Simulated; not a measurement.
## Single-point calculation, with input and output: CoSi₂

The run: single-point calculation of CoSi₂ (slab, 12 atoms in the cell). Method and program: DFT PBE, scalar-relativistic, plane waves, PAW, no spin polarisation.

The structure derives from a Materials Project entry. It belongs to a series of runs on one base structure; here: (1 1 1) slab cut from the bulk. Figures and captions count atoms from 1; the log counts them from 0 in places.

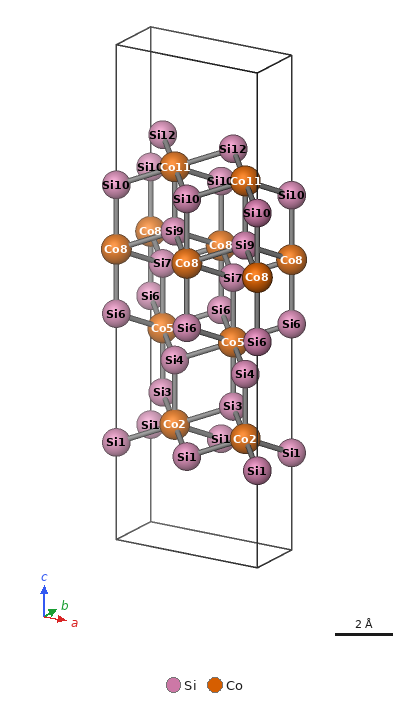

**Figure 1.** The input geometry (ball-and-stick view of the 2 × 1 repeat of the cell, with the vacuum cut short, seen slightly off an axis; atoms are numbered from 1 in the order of the input). Near neighbours in the crystal (not all of them lie inside the picture): Si has 3 Co at 2.32 Å; Co has 7 Si at 2.32 Å; Si has 4 Co at 2.32 Å; Co has 8 Si at 2.32 Å.

**Input**
```yaml
crystal:
  lattice:
    - [3.7897960487, 0.0, 0.0]
    - [-1.8948980243, 3.2820596533, 0.0]
    - [0.0, 0.0, 25.8302443066]
  atoms:
    - { symbol: Si, position: [0.0, 0.0, 0.2903573002] }
    - { symbol: Co, position: [0.6666666667, 0.3333333333, 0.3203062573] }
    - { symbol: Si, position: [0.3333333333, 0.6666666667, 0.3502552144] }
    - { symbol: Si, position: [0.6666666667, 0.3333333333, 0.4101531287] }
    - { symbol: Co, position: [0.3333333333, 0.6666666667, 0.4401020858] }
    - { symbol: Si, position: [0.0, 0.0, 0.4700510429] }
    - { symbol: Si, position: [0.3333333333, 0.6666666667, 0.5299489571] }
    - { symbol: Co, position: [0.0, 0.0, 0.5598979142] }
    - { symbol: Si, position: [0.6666666667, 0.3333333333, 0.5898468713] }
    - { symbol: Si, position: [0.0, 0.0, 0.6497447856] }
    - { symbol: Co, position: [0.6666666667, 0.3333333333, 0.6796937427] }
    - { symbol: Si, position: [0.3333333333, 0.6666666667, 0.7096426998] }
basis:
  ecutwfc: 420
kpoints:
  mp_grid: { grid: [9, 9, 1] }
hamiltonian:
  xc: pbe
scf:
  occupations: { method: gaussian, width: 0.1 }
output:
  forces: true
  stress: true
  eigenvalues: true
  write_density: true
  write_potential: true
  elf: true
  volumetric_format: npy
efield:
  axis: 3
  dipole_correction: true
  ramp_width: 0.04
```

Hardware: 4 threads of Arm Neoverse V2, 128 GiB of memory available, shared host.

Launch command:
```bash
dft run input.yaml --threads 4 --pin off --max-ram 8192MiB --backend cpu --events-out ev --progress --plain --runs-dir out
```

**Log**
```
Engine: dft, aarch64-unknown-linux-gnu
Pseudopotentials: kind: paw
Pseudopotential: Si, paw, valence charge 4, recommended cutoff 420 eV (normal), Si.paw
Pseudopotential: Co, paw, valence charge 17, recommended cutoff 420 eV (normal), Co.paw
Functional definition: PBE
  parameter kappa = 0.804
  parameter beta = 0.06672455060314922
  exchange = pbe_x(kappa = kappa, mu = beta*pi^2/3)
  correlation = pbe_c(beta = beta)
Crystal: 12 atoms, lattice volume = 321.285 Å³
Basis set: ecut = 420 eV, 6291 PW (Γ), exchange–correlation on 54×54×360 points (8 copies of the dense FFT grid, shifted against one another)
Bands: 62, of which v1, the nominal top of the filled ones, is band 50 counted from 1 (49 counted from 0)
Symmetry: 6 space group operations
k-points: 12 of 81 (time reversal used)
Non-local potential: Si, projectors of the file, l = 0: 2, l = 1: 2, l = 2: 2
Non-local potential: Co, projectors of the file, l = 0: 3, l = 1: 2, l = 2: 3, l = 3: 1
PAW form: soft (Blöchl's): semilocal exchange-correlation on the pseudo side does not see the compensation charge
PAW one-centre angular grid: Si, 110 points (default); XC on 64 Gauss nodes
PAW one-centre angular grid: Co, 590 points (default); XC on 64 Gauss nodes
Initial density: superposition of atomic densities (neutral atoms: chi_scale 0, normalization atom), corrected by the library's trained network
Initial wavefunctions: pseudopotential atomic-orbital guess
Functional: x = pbe(κ = 0.804, μ = 0.2195149727645171), c = pbe(β = 0.06672455060314922)
SCF iter   1: F=—  HF=-25594.385129 eV  |F-HF|=—  |Δ(HF+E_count)|=         —  Δρ=6.16e-3  dr2=5.55e-1  ethr=1.77e-3  p=0.000 e·Å  D=5.40e-14 V/Å  ΔV_dip=-0.00 eV  dr2_dipole=3.13e-8  V_vac-E_F(+/−)=4.75/4.75 eV  ⟨swp⟩=10.8  Hψ=4100  notcnv=0  defer=10
efield: sawtooth ramp at fractional position 0.9800 (placed from the atoms, in the widest stretch of the axis that holds none; the zero of the levels goes with the place), width 0.0400; the density the first Hamiltonian is built on has a dipole p = 0.000 e·Å; the dipole correction subtracts the counter field D = 5.40e-14 V/Å, which shifts the + side's vacuum level by -0.00 eV against the − side's; the planar-averaged density in the ramp window peaks in size at 9.1e-6 e/Å³
preconditioner: auto → LDOS  [metal: Δε(μ)=0.039 eV  Ē_g=6.532 eV  σ=0.100 eV  W_gap=0.22  n_scr=72 (ndim 8)  ℏωp=17.1 eV  f_vac=0.457  D(μ)=7.70/eV (n_scr^D=58)  β→1.0]
SCF iter   2: F=—  HF=-25594.361431 eV  |F-HF|=—  |Δ(HF+E_count)|=   2.37e-2  Δρ=3.62e-3  dr2=4.70e-2  ethr=5.55e-4  p=-0.000 e·Å  D=-1.12e-5 V/Å  ΔV_dip=0.00 eV  dr2_dipole=8.29e-8  V_vac-E_F(+/−)=4.89/4.89 eV  ⟨swp⟩=2.2  Hψ=1011  notcnv=0  defer=62
SCF iter   3: F=—  HF=-25594.364029 eV  |F-HF|=—  |Δ(HF+E_count)|=   2.60e-3  Δρ=3.19e-3  dr2=2.06e-2  ethr=4.70e-5  p=0.000 e·Å  D=1.94e-6 V/Å  ΔV_dip=-0.00 eV  dr2_dipole=1.83e-11  V_vac-E_F(+/−)=4.91/4.91 eV  ⟨swp⟩=2.8  Hψ=1347  notcnv=0  defer=62
SCF iter   4: F=—  HF=-25594.362606 eV  |F-HF|=—  |Δ(HF+E_count)|=   1.42e-3  Δρ=1.38e-3  dr2=4.40e-3  ethr=2.06e-5  p=0.000 e·Å  D=9.89e-7 V/Å  ΔV_dip=-0.00 eV  dr2_dipole=2.04e-11  V_vac-E_F(+/−)=4.92/4.92 eV  ⟨swp⟩=2.2  Hψ=1067  notcnv=0  defer=62
SCF iter   5: F=—  HF=-25594.362397 eV  |F-HF|=—  |Δ(HF+E_count)|=   2.08e-4  Δρ=4.05e-4  dr2=3.74e-4  ethr=4.40e-6  p=0.000 e·Å  D=7.69e-7 V/Å  ΔV_dip=-0.00 eV  dr2_dipole=2.45e-11  V_vac-E_F(+/−)=4.92/4.92 eV  ⟨swp⟩=2.0  Hψ=911  notcnv=0  defer=62
SCF iter   6: F=—  HF=-25594.362408 eV  |F-HF|=—  |Δ(HF+E_count)|=   1.04e-5  Δρ=1.13e-4  dr2=3.61e-5  ethr=3.74e-7  p=0.000 e·Å  D=3.41e-7 V/Å  ΔV_dip=-0.00 eV  dr2_dipole=5.30e-10  V_vac-E_F(+/−)=4.92/4.92 eV  ⟨swp⟩=2.1  Hψ=1027  notcnv=0  defer=62
SCF iter   7: F=—  HF=-25594.362425 eV  |F-HF|=—  |Δ(HF+E_count)|=   1.73e-5  Δρ=2.84e-5  dr2=4.93e-6  ethr=3.61e-8  p=0.000 e·Å  D=2.36e-7 V/Å  ΔV_dip=-0.00 eV  dr2_dipole=9.80e-11  V_vac-E_F(+/−)=4.92/4.92 eV  ⟨swp⟩=2.2  Hψ=1108  notcnv=0  defer=53
SCF iter   8: F=—  HF=-25594.362428 eV  |F-HF|=—  |Δ(HF+E_count)|=   3.04e-6  Δρ=3.35e-5  dr2=3.00e-6  ethr=4.93e-9  p=0.000 e·Å  D=1.02e-7 V/Å  ΔV_dip=-0.00 eV  dr2_dipole=1.29e-10  V_vac-E_F(+/−)=4.93/4.93 eV  ⟨swp⟩=2.0  Hψ=949  notcnv=0  defer=53
SCF iter   9: F=-25594.362429 eV  HF=-25594.362428 eV  |F-HF|=3.26e-7  |Δ(HF+E_count)|=   1.96e-7  Δρ=3.34e-6  dr2=2.71e-8  ethr=1.00e-10  p=0.000 e·Å  D=3.48e-8 V/Å  ΔV_dip=-0.00 eV  dr2_dipole=2.76e-12  V_vac-E_F(+/−)=4.93/4.93 eV  ⟨swp⟩=21.8  Hψ=7361  notcnv=0
SCF 1 converged in 9 iterations: F = -25594.362429 eV  dr2 = 2.71e-8
  greatest PAW one-centre occupation: 1.000 electrons in one spin orbital (limit 2), on the Co atom at site 7 (counted from 0), in its partial waves of l = 0
WARN: The output density's exchange-correlation potential varies sharply where the density is thin. Do not read a vacuum level from v_tot or v_xc, or from such a field of the output density. On a cell that repeats whose density bears no net charge and no dipole along the vacuum's axis use v_es (v_loc + v_h of the components); under efield.dipole_correction with no amplitude use v_es + v_field, which holds any external_charges[].barrier, or the levels of the report's work_function block, which leave it out; under a non-zero efield.amplitude the vacuum is tilted and has no level; on a cell that repeats and bears such a dipole with no correction it is tilted too, and efield.dipole_correction with no amplitude gives each side of its ramp a level where efield: is served; in a cell that repeats whose density bears a net charge (total_charge, or a fill off its count) it is curved and has none; of a slab under crystal.periodic whose density bears no net charge use v_es, which has a level on each side, short of where the two are joined; of another it falls or rises all the way out and has none; of a slab beside external_charges read slab_vacuum_level instead, which it has where they leave it neutral. The grid or the basis barely resolves most such structure, and the values can differ between equally converged runs; as a rule a tighter scf.convergence.dr2_threshold does not remove it. Where the density itself ripples (under the LDA too) a higher basis.ecutwfc lessens it. The files hold the spikes' plane waves up to the density's cutoff. Files: v_tot_of_output_density and the like, and their columns of v_z.tsv (output.write_potential); v_xc_of_output_density and the like, and their columns of v_comp_z.tsv (output.write_potential_components). Measured: with its Gaussian average of σ = 0.25 Å subtracted twice, the exchange-correlation potential is over 0.1 eV at 6 of the grid points where the equally averaged density (valence and model cores) is under 1e-3 e/Å³, and 0.150 eV at the most among them, at an averaged density of 1.9e-8 e/Å³. The input density's (outcome.potential() and, of a run that writes arrays, v_tot and v_xc) is over 0.1 eV, so measured, at 2645 points of its own thin density, 0.243 eV at the most. See output.write_potential in the manual, Limitations
SCF converged after 9 iterations
Free energy (F): -25594.362429 eV
Harris-Foulkes:  -25594.362428 eV  (|F-HF|=3.26e-7)
Internal energy: -25594.323122 eV  (E = F + TS)
E sigma→0 (E₀):  -25594.342775 eV
Entropy (-TS):   -0.039307 eV (-3.276 meV/atom)
Fermi energy:    3.573872 eV
Dipole field:    D = -0.000002 V/Å  (p = -0.000003 e·Å, saw-weighted, corrected)
Work function:   Φ+ = 4.9256 eV   Φ− = 4.9256 eV
Levels:          The Fermi level and band energies are counted from a zero that moves with the ramp; work functions are not
--- Per-component energies (eV) ---
  E_band       = -2047.171465
  E_kinetic    = 2176.738298
  E_local      = -104092.319287  (includes V_loc(G=0)·N_el)
  E_nonlocal   = 2008.719935
  E_hartree    = 50527.854781
  E_xc         = -1090.303830
  E_vxc        = -1212.413638  (∫ρ·V_xc dr)
  E_paw        = -10165.280682  (= ΣΔE_a)
  E_vpaw       = -1983.608598  (= ΣTr[D̂ρ^β])
  E_aug_tail   = 0.000497  (compensation charges beyond the density's cutoff)
  E_efield     = 0.000000  (sawtooth field / dipole correction)
  E_vefield    = 0.000000  (∫n·V_field dr)
  E_ewald      = 35040.267166
  E_smearing   = -0.039307  (= −TS)
  E_closure    = -0.000000  (closes the sum)
  Σ components = -25594.362429   (vs F -25594.362429, Δ=0.00e0)
--- Forces (eV/Å), atoms counted from 1 ---
  atom   1  Si    -0.00000000     0.00000000     0.61992961
  atom   2  Co    -0.00000000    -0.00000000    -0.36295041
  atom   3  Si     0.00000000    -0.00000000    -0.11040808
  atom   4  Si    -0.00000000     0.00000000    -0.22018487
  atom   5  Co     0.00000000     0.00000000     0.16648964
  atom   6  Si     0.00000000    -0.00000000    -0.08395974
  atom   7  Si     0.00000000     0.00000000     0.08395928
  atom   8  Co    -0.00000000     0.00000000    -0.16648829
  atom   9  Si     0.00000000    -0.00000000     0.22018534
  atom  10  Si     0.00000000     0.00000000     0.11040869
  atom  11  Co     0.00000000     0.00000000     0.36294874
  atom  12  Si    -0.00000000     0.00000000    -0.61993002
  max |Σ_I F_I| component: 1.01e-7 eV/Å
--- Stress (GPa, compression-positive) ---
       -1.149289      -0.000000       0.000000
       -0.000000      -1.149289       0.000000
       -0.000000       0.000000      -0.924032
  P = ⅓ Tr σ = -1.0742 GPa (-10.742 kbar)
--- Band table (eV; the first three rows and the last of 12) ---
  k-point 0: bands = ["-91.1547", "-91.1546", "-91.0058", "-91.0058", "-54.4745", "-54.4745", "-54.4743", "-54.4743", "-54.4633", "-54.4621", "-54.3264", "-54.3264", "-54.3264", "-54.3264", "-54.2965", "-54.2965", "-9.3035", "-8.6252", "-7.6282", "-6.4945", "-4.5803", "-2.9718", "-1.4420", "-0.3913", "-0.3913", "-0.1559", "-0.1559", "0.1309", "0.1309", "0.1425", "0.1425", "0.4823", "0.6216", "1.6410", "1.6410", "1.6891", "1.6891", "1.7458", "1.9754", "1.9754", "2.1257", "2.1257", "2.6970", "3.6694", "3.6694", "4.0678", "4.6936", "4.6936", "5.1242", "5.7641", "5.7641", "5.8429", "6.1866", "6.4601", "6.4666", "6.6688", "6.6688", "7.1535", "7.1535", "7.3402", "7.3402", "7.6592"]
  k-point 1: bands = ["-91.1546", "-91.1546", "-91.0058", "-91.0058", "-54.4747", "-54.4746", "-54.4746", "-54.4744", "-54.4633", "-54.4621", "-54.3266", "-54.3266", "-54.3265", "-54.3264", "-54.2965", "-54.2965", "-9.1377", "-8.4616", "-7.4683", "-6.3325", "-4.4708", "-2.9156", "-1.5208", "-0.8249", "-0.4435", "-0.3814", "-0.1315", "-0.1304", "-0.0554", "0.1789", "0.2701", "0.6936", "0.7524", "1.1924", "1.4192", "1.4807", "1.7155", "1.7472", "1.9869", "2.0144", "2.1342", "2.1384", "2.5458", "3.2227", "3.4298", "3.8773", "4.1042", "4.3107", "4.5225", "5.2630", "5.3778", "5.4912", "5.8890", "6.1282", "6.1615", "6.2833", "6.5753", "7.2568", "7.3607", "7.5219", "7.7880", "7.9687"]
  k-point 2: bands = ["-91.1546", "-91.1546", "-91.0058", "-91.0058", "-54.4753", "-54.4751", "-54.4747", "-54.4745", "-54.4631", "-54.4622", "-54.3272", "-54.3272", "-54.3266", "-54.3266", "-54.2964", "-54.2964", "-8.6453", "-7.9768", "-6.9972", "-5.8598", "-4.1848", "-2.9136", "-2.0819", "-1.6590", "-1.2223", "-0.6292", "-0.3342", "-0.2950", "-0.0646", "0.2923", "0.2927", "0.5870", "0.6859", "0.9634", "1.2001", "1.2054", "1.5783", "1.6621", "2.0058", "2.0374", "2.0793", "2.1540", "2.3390", "2.8221", "2.9469", "2.9697", "3.3902", "3.6280", "3.6620", "3.9997", "4.3637", "4.9829", "5.2065", "5.6616", "5.8853", "6.1800", "6.8800", "7.1858", "7.4572", "7.5671", "7.8701", "8.1528"]
  k-point 11: bands = ["-91.1546", "-91.1546", "-91.0057", "-91.0057", "-54.4758", "-54.4757", "-54.4757", "-54.4756", "-54.4625", "-54.4625", "-54.3277", "-54.3277", "-54.3277", "-54.3277", "-54.2963", "-54.2963", "-5.2532", "-5.2532", "-5.1380", "-4.8858", "-4.6836", "-4.6836", "-3.8842", "-3.8842", "-2.2564", "-1.8852", "-1.8852", "-1.2233", "-0.7851", "-0.7851", "-0.2279", "0.3976", "0.3976", "0.8292", "0.9634", "0.9634", "1.3761", "1.6604", "1.6604", "1.8630", "1.8630", "1.8869", "2.2548", "2.2548", "2.3491", "2.3669", "2.4469", "2.4469", "3.0285", "3.0285", "3.6176", "3.6406", "4.3155", "4.3155", "6.3342", "6.3745", "6.3745", "7.3701", "7.3701", "8.5749", "8.8627", "8.8627"]
```

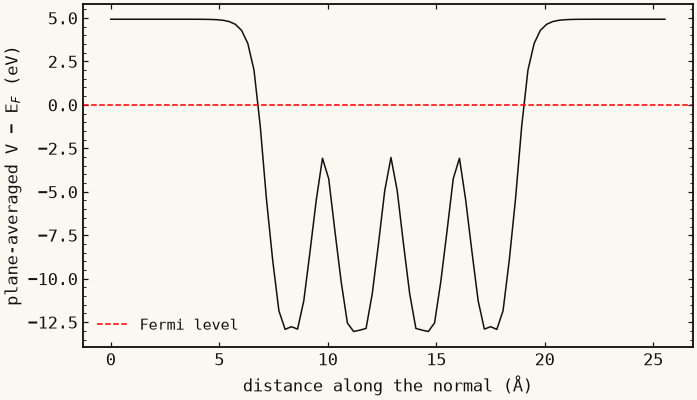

**Figure 2.** Plane average of the electrostatic potential energy of an electron across the cell, from the Fermi level. The vacuum level lies 4.93 eV above the Fermi level.

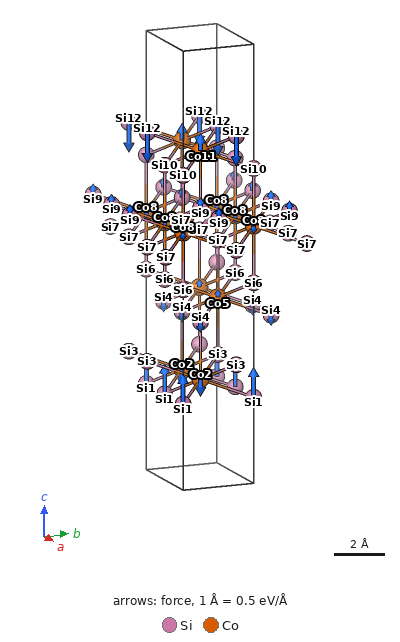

**Figure 3.** Forces on the atoms as blue arrows (ball-and-stick view of the 2 × 1 repeat of the cell, with the vacuum cut short, seen slightly off an axis; bonded neighbours outside the cell are drawn too; atoms are numbered from 1 in the order of the input). The largest act on Si1, Si12 (0.62 eV/Å); Co2, Co11 (0.36 eV/Å); Si4, Si9 (0.22 eV/Å). The geometry is not a stationary point of this energy.

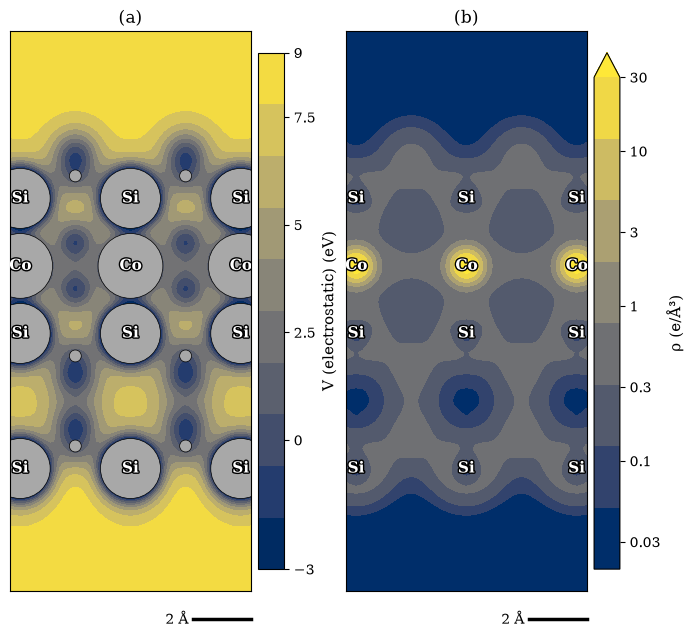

**Figure 4.** (a) electrostatic potential energy of an electron; (b) valence pseudo-density on the (100) plane of the calculation cell, a cut from vacuum to vacuum. Grey discs, where drawn, cover atomic cores. Atoms in the plane: Si and Co. Co–Si (2.32 Å): ρ is about 0.46 e/Å³ halfway. The density dies away to nearly zero in the vacuum. The plotted fields are those of the smooth pseudo-waves, so they aren't physical inside the PAW spheres.

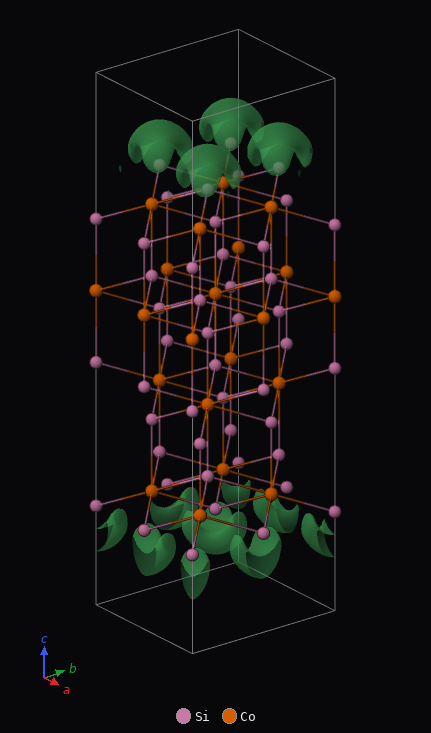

**Figure 5.** Isosurface of the ELF at 0.8 (green), seen slightly off an axis. Core shells and regions of very low density are left out. Sticks mark near contacts. Counts are for one cell; the picture repeats the cell along the surface. Profiles from the grid: Co–Si (2.32 Å): the ELF peaks at about 0.75 between the atoms.

**Results in brief**

```json
{"quantity": "outcome", "value": "converged"}
{"quantity": "electrons treated", "value": "100"}
{"quantity": "free energy", "value": "−25594.3624 eV"}
{"quantity": "work function, top face", "value": "4.93 eV"}
{"quantity": "work function, bottom face", "value": "4.93 eV"}
{"quantity": "Fermi energy", "value": "3.574 eV"}
{"quantity": "gap on the k-point mesh", "value": "none (metallic)"}
{"quantity": "work function (upper face)", "value": "4.93 eV"}
{"quantity": "largest force (length of the vector)", "value": "0.620 eV/Å"}
{"quantity": "wall time", "value": "14 s (CPU time 43 s)"}
{"quantity": "peak memory", "value": "0.81 GiB"}
```

**Remarks**

The program warns: the exchange-correlation potential is rough where the density is thin. The run has no spin polarisation, so a magnetic state may lie lower.
